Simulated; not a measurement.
System: BiTe (space group Fm-3m).

Calculation: plane-wave DFT, no spin polarisation; energies at scaled volumes of the given cell, shape and fractions fixed, counted from the fit's minimum, third-order Birch-Murnaghan fit. All runs: no spin polarisation.

```tsv
setting	value
k mesh	4×4×4
occupations	Fermi–Dirac
smearing width	0.05 eV
potentials	built-in PAW
wave cutoff	420 eV
density cutoff	1680 eV
```

Describe the result: the pressure against volume, with one curve for each functional. The cases: PBE0; HSE06.

The fitted equilibrium volumes, smallest first, are PBE0 32.931, HSE06 33.003 Å³/atom. The fitted bulk moduli, smallest first, are HSE06 54.0, PBE0 56.5 GPa. For PBE0, the pressure falls from 2.08 GPa at volume 31.82 Å³/atom to −3.95 GPa at 35.89 Å³/atom, and changes sign near 32.94 Å³/atom. For HSE06, the pressure falls from 2.15 GPa at volume 31.82 Å³/atom to −3.58 GPa at 35.89 Å³/atom, and changes sign near 33.01 Å³/atom.

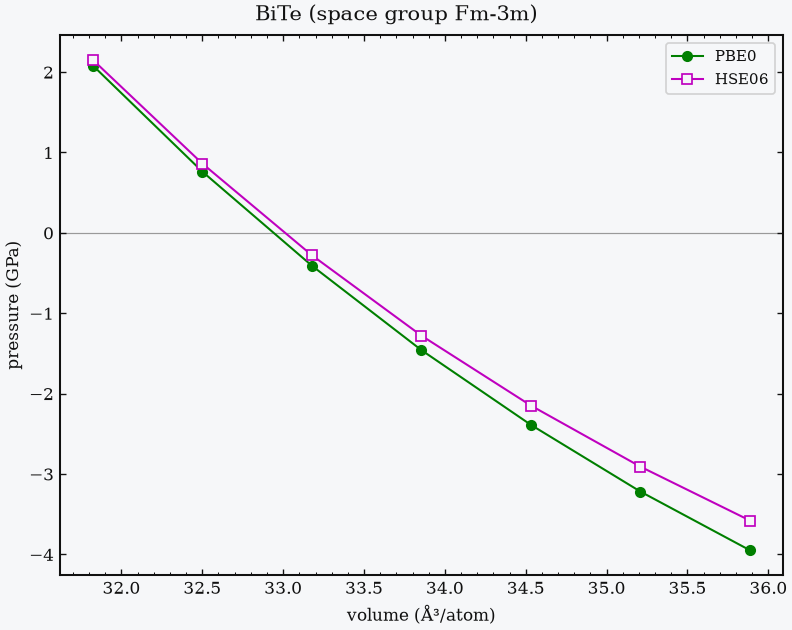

Caveats: coarse k mesh; spin-orbit coupling left out, heavy elements.

Run times: 16 timed runs behind this (inputs of 2 atoms) took 13 s to 3 min of wall time each (median 24 s), on 2 threads of AMD EPYC 7R13 (Zen 3) or Arm Neoverse N1, plus one NVIDIA H100 GPU for 7 of the runs. The hosts were shared with other jobs. The program was a development build.
